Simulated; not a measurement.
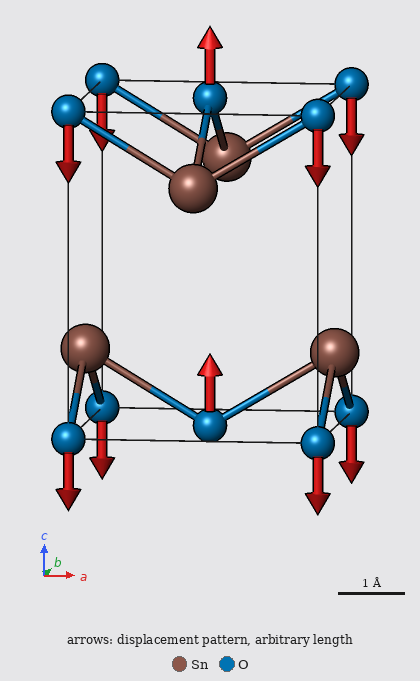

One vibrational mode of a crystal of SnO at the zone centre. The red arrows give the relative displacements of the atoms. A ball-and-stick model of the cell of the calculation, seen from a free direction.

The calculation used an electronic-structure code, DFT PBE, scalar-relativistic, plane waves, PAW. Set-up: plane-wave cutoff 420 eV; k-point mesh 10 × 10 × 8; occupations fixed; no spin polarisation.

Frequencies are those without the non-analytic (LO–TO) term.

> Give the symmetry, activity and frequency of this mode.

This is the B₁g mode at 326 cm⁻¹, optical level 4 of 6, counted from below, Raman-active by symmetry. The Sn atoms stay at rest; all motion is along c; atoms of one kind move against one another, with no net shift of their sublattice.

Limits of the set-up: without a dispersion correction the spacing of layers or molecules that only dispersion holds together is unreliable.

The PBE phonon run behind this needed 6.7 min on one thread of Intel Xeon 6975P-C (Granite Rapids), with a peak memory of 1.9 GiB. The host was shared, and the program was a development build.
